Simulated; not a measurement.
## Run report: Li$_{16}$H$_{16}$O, nudged elastic band (part 2 of 3)

Li$_{16}$H$_{16}$O (defect cell, 33 atoms in the cell); DFT PBE, scalar-relativistic, plane waves, PAW, no spin polarisation; cutoff 420 eV, 2×2×2 k-mesh, Gaussian smearing of 0.02 eV. The structure derives from a Materials Project entry. It belongs to a series of runs on one base structure; here: climbing-image band for the jump of O by 2.83 A.

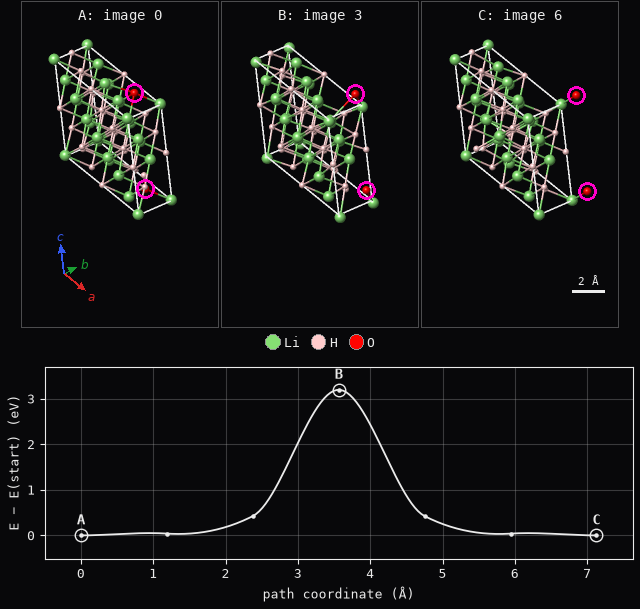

Images of the last band (counted from 0; ball-and-stick, simulation cell, seen slightly off an axis), with the moving atom and its periodic copies ringed, above the energy along the path; the line is a cubic interpolation that uses the forces. The highest image is number 3, 3.196 eV above the start and 3.196 eV above the end (the climbing image); start and end have the same energy. The path is 7.13 Å long, and O33 moves most (2.83 Å). The band converged in 15 iterations.

```
SCF converged after 7 iterations
Free energy (F): -4107.209854 eV
Harris-Foulkes:  -4107.209854 eV  (|F-HF|=0.00e0)
Internal energy: -4107.209854 eV  (E = F + TS)
E sigma→0 (E₀):  -4107.209854 eV
Fermi energy:    2.318587 eV
--- Per-component energies (eV) ---
  E_band       = -1465.572732
  E_kinetic    = 754.816478
  E_local      = -2538.682298  (includes V_loc(G=0)·N_el)
  E_nonlocal   = -459.462521
  E_hartree    = 770.171083
  E_xc         = -398.967080
  E_vxc        = -514.090743  (∫ρ·V_xc dr)
  E_paw        = -502.010059  (= ΣΔE_a)
  E_vpaw       = -248.479419  (= ΣTr[D̂ρ^β])
  E_aug_tail   = -0.016395  (compensation charges beyond the density's cutoff)
  E_ewald      = -1733.059062
  E_smearing   = -0.000000  (= −TS)
  E_closure    = -0.000000  (closes the sum)
  Σ components = -4107.209854   (vs F -4107.209854, Δ=0.00e0)
--- Forces (eV/Å), atoms counted from 1 ---
  atom   1  Li     0.00001157    -0.00002827     0.00000698
  atom   2  Li     0.00096235    -0.00096701     0.00000025
  atom   3  Li    -0.00013875    -0.00013897    -0.00002100
  atom   4  Li     0.00014377     0.00015794    -0.00005884
  atom   5  Li    -0.00011503    -0.00002458     0.00002224
  atom   6  Li     0.00134693    -0.00135169    -0.00000003
  atom   7  Li     0.00002384    -0.00001590     0.00000080
  atom   8  Li     0.00003440    -0.00002611     0.00000262
  atom   9  Li    -0.00015121    -0.00005360    -0.00002649
  atom  10  Li    -0.00015210     0.00015398    -0.00000001
  atom  11  Li    -0.00015786    -0.00014368     0.00005884
  atom  12  Li     0.00013902     0.00013875     0.00002087
  atom  13  Li     0.00002440     0.00011301    -0.00002210
  atom  14  Li     0.00014826    -0.00014647    -0.00000004
  atom  15  Li     0.00002134    -0.00003917    -0.00001081
  atom  16  Li     0.00005320     0.00014888     0.00002663
  atom  17  H     -0.00002664     0.00002768    -0.00000032
  atom  18  H      0.00030621    -0.00011843     0.00002919
  atom  19  H      0.00018709    -0.00012962     0.00043031
  atom  20  H     -0.00000584     0.00000668    -0.00000033
  atom  21  H      0.00026029    -0.00040558     0.00013750
  atom  22  H      0.00043233    -0.00023347    -0.00013731
  atom  23  H      0.00010879    -0.00016381     0.00025584
  atom  24  H     -0.00004266     0.00004384     0.00000060
  atom  25  H      0.00029084    -0.00002678     0.00000569
  atom  26  H      0.00002571    -0.00029075    -0.00000601
  atom  27  H      0.00012827    -0.00018722    -0.00042917
  atom  28  H      0.00004363    -0.00004265     0.00000061
  atom  29  H     -0.00007096    -0.00003798     0.00003228
  atom  30  H      0.00003919     0.00007223    -0.00003235
  atom  31  H      0.00016234    -0.00010900    -0.00025479
  atom  32  H      0.00011726    -0.00030623    -0.00002956
  atom  33  O     -0.00414764     0.00412158    -0.00000212
  max |Σ_I F_I| component: 2.39e-6 eV/Å
--- Band table (eV) ---
  k-point 0: bands = ["-43.3274", "-43.3234", "-43.3121", "-43.3075", "-43.2162", "-43.2108", "-43.2071", "-43.2008", "-43.0795", "-43.0719", "-43.0713", "-43.0639", "-42.9875", "-42.9760", "-42.7716", "-42.7694", "-16.5769", "-5.5660", "-3.4798", "-3.4442", "-3.0553", "-2.6204", "-1.9534", "-1.8868", "-0.9392", "-0.9378", "-0.8326", "-0.7976", "-0.7014", "-0.6776", "-0.6530", "-0.6021", "-0.1963", "0.6123", "0.9843", "3.4318", "6.3515", "6.3624", "6.4194", "6.4374", "6.5102", "6.5483", "6.5646", "6.7764", "6.8620", "7.3027", "7.3945", "7.9460", "9.6205", "9.7006", "9.8130", "9.8394", "9.8957", "10.0053", "10.0908", "10.1000", "10.3026", "10.5352", "10.6701", "10.7818", "11.0665", "11.3441", "11.7907", "11.9985", "13.2312", "13.3363", "13.3554", "13.4898"]
  k-point 1: bands = ["-43.3267", "-43.3247", "-43.3099", "-43.3090", "-43.2149", "-43.2139", "-43.2032", "-43.2030", "-43.0775", "-43.0769", "-43.0663", "-43.0659", "-42.9875", "-42.9759", "-42.7717", "-42.7693", "-16.5769", "-5.5603", "-3.8431", "-2.8818", "-2.6868", "-2.5862", "-2.1559", "-1.9239", "-1.7465", "-1.6158", "-1.2821", "-1.1549", "-0.6726", "-0.2781", "-0.2167", "0.1482", "0.3692", "0.7303", "1.2053", "3.8456", "4.9087", "4.9940", "6.5557", "6.6458", "6.7649", "6.8091", "6.8703", "7.0036", "7.2432", "7.4734", "7.5141", "7.5394", "7.9448", "8.2768", "8.7989", "9.6986", "10.2704", "10.4185", "10.5982", "10.8686", "11.0212", "11.2482", "11.3095", "11.4659", "11.8927", "12.1650", "12.2084", "12.3574", "12.4081", "12.4903", "12.7210", "13.0014"]
  k-point 2: bands = ["-43.3267", "-43.3247", "-43.3099", "-43.3090", "-43.2149", "-43.2139", "-43.2032", "-43.2030", "-43.0775", "-43.0769", "-43.0663", "-43.0659", "-42.9875", "-42.9759", "-42.7717", "-42.7693", "-16.5769", "-5.5603", "-3.8431", "-2.8818", "-2.6868", "-2.5862", "-2.1559", "-1.9239", "-1.7465", "-1.6158", "-1.2821", "-1.1549", "-0.6726", "-0.2781", "-0.2167", "0.1482", "0.3692", "0.7303", "1.2053", "3.8456", "4.9087", "4.9940", "6.5557", "6.6458", "6.7649", "6.8091", "6.8703", "7.0036", "7.2432", "7.4734", "7.5141", "7.5394", "7.9448", "8.2768", "8.7989", "9.6986", "10.2704", "10.4185", "10.5982", "10.8686", "11.0212", "11.2482", "11.3095", "11.4659", "11.8927", "12.1650", "12.2084", "12.3574", "12.4081", "12.4903", "12.7210", "13.0014"]
  k-point 3: bands = ["-43.3278", "-43.3231", "-43.3118", "-43.3077", "-43.2166", "-43.2104", "-43.2068", "-43.2011", "-43.0793", "-43.0721", "-43.0715", "-43.0637", "-42.9875", "-42.9759", "-42.7716", "-42.7694", "-16.5769", "-5.5498", "-3.9471", "-2.7728", "-2.6814", "-2.3735", "-2.2615", "-2.0349", "-1.8628", "-1.4020", "-1.1854", "-1.0779", "-1.0115", "-0.2807", "-0.2472", "0.2190", "0.2583", "0.9064", "1.1028", "4.0707", "4.6251", "5.1010", "6.5904", "6.6629", "6.8080", "6.8851", "7.0175", "7.0300", "7.0407", "7.1827", "7.5217", "7.8668", "7.9712", "8.2638", "8.7134", "9.1325", "9.9726", "10.6403", "10.8007", "10.9134", "11.1609", "11.2927", "11.3986", "11.7221", "11.9922", "12.0590", "12.3276", "12.4095", "12.4384", "12.4719", "12.9244", "13.0737"]
this run last wrote the band of iteration 15 to [file]
--- NEB band (7 images, 15 band iterations, 472 SCF iterations) ---
  forward barrier  = 3.196001 eV
  backward barrier = 3.196001 eV
  lagrangian_above_aufbau_ev (what the smearing adds, to first order; not taken off the barriers): saddle image +0.000000 eV, end points +0.000000 and +0.000000 eV
  climbing image's point = of an order that was not read
  energies are F+E_penalty+E_count in eV, relative to image 0
  image     s (Å)  Δ vs image 0  max|band force component| (eV/Å)
      0    0.0000      0.000000                                 —
      1    1.1878      0.040214                          3.164e-2
      2    2.3763      0.423356                          9.673e-3
  *   3    3.5649      3.196001                          4.136e-3
      4    4.7529      0.424220                          9.978e-3
      5    5.9407      0.039703                          3.109e-2
      6    7.1279      0.000000                                 —
  climbing-image geometry (image 3):
  cell:  # Å, volume = 257.3656 Å³
    - [-4.0071000518, -4.0071000518, 4.0071000518]
    - [-4.0071000518, 4.0071000518, -4.0071000518]
    - [4.0071000518, -4.0071000518, -4.0071000518]
  atoms:
    - { symbol: Li, position: [0.7678018052527384, 0.0020008106469733278, 0.2559544209816349] }
    - { symbol: Li, position: [1.0000009222564277, 0.7157547008721014, 0.28424641277669344] }
    - { symbol: Li, position: [0.25264484637847445, 0.4993504027816087, 0.25329425893051194] }
    - { symbol: Li, position: [0.7473583582213654, 0.2467051760218804, 0.000651202260951167] }
    - { symbol: Li, position: [0.5126649194545942, 0.25587861701090253, 0.25678900095576346] }
    - { symbol: Li, position: [1.0000009127689156, 1.0302912136631766, 0.9697097233208027] }
    - { symbol: Li, position: [0.23220549300342586, 0.7440434559682094, -0.0020029135128659115] }
    - { symbol: Li, position: [0.7677987949538875, 0.5118397451583852, 0.7657918866955253] }
    - { symbol: Li, position: [0.48733373209877195, 0.4901698012987447, -0.0028394230184265075] }
    - { symbol: Li, position: [0.999999590376635, 0.2534432363390471, 0.74655634701373] }
    - { symbol: Li, position: [0.25264382076742425, -0.0006501118090231905, 0.7532959605616769] }
    - { symbol: Li, position: [0.7473572698956588, 0.7467067970120791, 0.5006506904792951] }
    - { symbol: Li, position: [0.4873360554907193, 0.7432119433551139, 0.7441214255500935] }
    - { symbol: Li, position: [0.9999995897666352, 0.4926083988576434, 0.5073911907694771] }
    - { symbol: Li, position: [0.2322085448317677, 0.2342175496435815, 0.48816967060197225] }
    - { symbol: Li, position: [0.512667224834738, 0.002840357382120901, 0.5098302317015909] }
    - { symbol: H, position: [0.5000007479855175, 0.7495917689916829, 0.2504091114102092] }
    - { symbol: H, position: [0.7394284909914385, 0.49225083894859273, 0.24718028608869766] }
    - { symbol: H, position: [5.2312807077257995e-6, 0.2751683872335074, 0.2588909283187108] }
    - { symbol: H, position: [0.5000007473955801, -0.0035417479708081956, 0.003542628871966047] }
    - { symbol: H, position: [0.24486846603672266, -0.00453432327046977, 0.24942194941137766] }
    - { symbol: H, position: [0.7551056042608343, 0.7505650441959617, 0.004521315903113109] }
    - { symbol: H, position: [-1.0186596828554162e-6, 0.47090004428130866, -0.0049415329561427745] }
    - { symbol: H, position: [0.5000007519374989, 0.2495900076044777, 0.7504106157932686] }
    - { symbol: H, position: [0.26057677934035717, 0.25381196943262047, 0.006764658651616855] }
    - { symbol: H, position: [0.7394252790480511, -0.006763076682383997, 0.746188464342394] }
    - { symbol: H, position: [-1.1329015516536867e-6, 0.7411111124786244, 0.7248336834645225] }
    - { symbol: H, position: [0.5000007360948115, 0.4964612544895192, 0.5035393518701762] }
    - { symbol: H, position: [0.24713119126219932, 0.49659374265648787, 0.7505414302098476] }
    - { symbol: H, position: [0.7528683183470108, 0.24945829669185968, 0.5034059856076094] }
    - { symbol: H, position: [5.11682210063702e-6, 0.004943539913508654, 0.5291020110272285] }
    - { symbol: H, position: [0.2605735671049847, 0.7528213095125036, 0.5077496122630186] }
    - { symbol: O, position: [0.9999892433012398, 0.8729933755904618, 1.1269957753539592] }
```

The last band as extended XYZ (Å, eV, eV/Å)
```
33
Lattice="-4.0071 -4.0071 4.0071 -4.0071 4.0071 -4.0071 4.0071 -4.0071 -4.0071" Properties=species:S:1:pos:R:3:forces:R:3 image=0 energy=-4110.40585
Li   -2.1173   -3.8900    1.8635   -0.0086   0.0072   0.0011
Li   -6.1236   -2.1411    0.1166   -0.0081   0.0004   0.0077
Li   -2.0035   -0.0269   -1.9851    0.0024  -0.0020   0.0004
Li   -4.0263   -1.9846    1.9975   -0.0008   0.0010   0.0002
Li   -2.0036   -1.9848   -0.0273    0.0028   0.0002  -0.0018
Li   -3.9473   -4.0194   -4.0197   -0.0006   0.0009   0.0017
Li   -4.0263    1.9976   -1.9846   -0.0011  -0.0002   0.0015
Li   -1.9899   -4.0207   -2.0621   -0.0026   0.0027   0.0002
Li   -3.8766    0.1134    0.1139    0.0036   0.0072   0.0083
Li   -1.9772   -5.9940   -0.0006    0.0004   0.0014  -0.0018
Li    2.0298   -4.0077   -1.9866    0.0007  -0.0016   0.0012
Li   -4.0185   -1.9920   -1.9920    0.0152  -0.0155  -0.0145
Li   -1.9899   -2.0625   -4.0204   -0.0028   0.0003   0.0027
Li   -4.0245   -4.0080   -0.0269   -0.0019  -0.0015  -0.0012
Li    0.0073   -1.9835   -1.9834   -0.0012   0.0003   0.0003
Li   -0.0168   -4.0340   -0.0012   -0.0022  -0.0007  -0.0009
H    -4.0269   -0.0075   -1.9853    0.0040   0.0008  -0.0038
H    -4.0253   -1.9871   -0.0067    0.0030  -0.0019   0.0002
H    -0.0314    0.0127   -2.0465   -0.0016   0.0018  -0.0033
H    -2.0160   -1.9710    1.9596   -0.0017   0.0011  -0.0021
H    -0.0314   -2.0471    0.0130   -0.0018  -0.0024   0.0014
H    -5.4348   -0.5854   -0.5894    0.0043  -0.0012   0.0013
H    -2.0162    1.9593   -1.9708   -0.0011  -0.0022   0.0013
H     0.0436   -3.9945   -1.9708    0.0031   0.0014   0.0007
H    -1.9769    0.0105    0.0108   -0.0044  -0.0001  -0.0005
H    -0.0115   -5.9993   -0.0028   -0.0006   0.0001   0.0036
H    -0.0117   -0.0032   -5.9990    0.0002   0.0040  -0.0006
H    -1.9998   -1.9925   -1.9926   -0.0048   0.0013   0.0015
H     0.0438   -1.9710   -3.9941    0.0023   0.0004   0.0014
H    -2.0138   -3.9966   -0.0293    0.0002  -0.0004   0.0051
H     2.0120   -1.9828   -1.9826   -0.0009  -0.0036  -0.0044
H    -2.0138   -0.0288   -3.9963    0.0001   0.0049  -0.0005
O    -1.9851   -4.0247   -4.0239    0.0046  -0.0041  -0.0064
33
Lattice="-4.0071 -4.0071 4.0071 -4.0071 4.0071 -4.0071 4.0071 -4.0071 -4.0071" Properties=species:S:1:pos:R:3:forces:R:3 image=1 energy=-4110.36564
Li   -2.1950   -4.1655    1.7897    0.0410   0.0204   0.0580
Li   -6.0217   -1.9542    0.0005    0.0363  -0.0557  -0.0068
Li   -2.0356   -0.0258   -1.9688    0.0167   0.0062  -0.0188
Li   -4.0245   -2.0828    2.0521    0.0089   0.0202  -0.0177
Li   -1.9960   -2.0509    0.0137    0.0059  -0.0015  -0.0056
Li   -3.9186   -4.0395   -4.0139   -0.0566   0.0301  -0.0057
Li   -4.0220    1.9717   -1.9887    0.0066   0.0054  -0.0176
Li   -1.9772   -4.0113   -2.0516   -0.0349  -0.0320   0.0118
Li   -3.8986   -0.1597    0.2058    0.0496   0.0416  -0.0573
Li   -2.0288   -6.0903   -0.0226    0.0162   0.0260  -0.0006
Li    2.0170   -4.0572   -1.9612    0.0027   0.0067  -0.0152
Li   -4.0573   -2.0355   -1.9686    0.0211   0.0029  -0.0140
Li   -2.0930   -1.9868   -3.8970    0.0181   0.0384  -0.0260
Li   -4.0683   -4.0505   -0.0324    0.0274   0.0050   0.0035
Li   -0.0372   -2.0582   -1.9889    0.0159   0.0113   0.0074
Li   -0.0218   -4.0335    0.0192    0.0024   0.0067  -0.0090
H    -4.0749   -0.0109   -1.9736    0.0160  -0.0024   0.0020
H    -3.9894   -2.0825    0.0356    0.0084   0.0222  -0.0140
H    -0.0563   -0.0561   -2.0211    0.0001   0.0177  -0.0240
H    -2.0153   -2.0513    1.9950    0.0022   0.0095   0.0033
H    -0.0048   -2.0341    0.0122   -0.0170  -0.0186  -0.0079
H    -5.3467    0.4139   -0.7453   -0.0877  -0.0532   0.2133
H    -2.0171    1.9646   -1.9989    0.0116  -0.0137   0.0229
H     0.0326   -4.0596   -1.9234   -0.0089   0.0066  -0.0427
H    -1.9991   -0.0488    0.0298   -0.0076   0.0028  -0.0124
H    -0.0470   -6.0247    0.0335    0.0151   0.0158  -0.0146
H    -0.0037   -0.0301   -6.0158   -0.0141   0.0119   0.0264
H    -2.0353   -1.9964   -1.9468    0.0110  -0.0086  -0.0323
H     0.0158   -2.0109   -3.9908   -0.0183  -0.0233  -0.0053
H    -2.0249   -4.0479   -0.0472    0.0008  -0.0013   0.0143
H     1.9641   -2.0669   -2.0266    0.0224  -0.0012  -0.0207
H    -2.0295   -0.0302   -3.9812    0.0056   0.0029  -0.0110
O    -1.9217   -3.9778   -4.0521   -0.1166  -0.0986   0.0163
```

The PBE path search behind this (33 atoms in its input) took 2.7 min of wall time on 4 threads of Arm Neoverse V2, with a peak memory of 1.1 GiB. Command: `dft run input.yaml --threads 4 --pin off --max-ram 8192MiB --backend cpu --events-out ev --progress --plain --runs-dir out`. The host was shared, so the time is rough. The program was a development build.
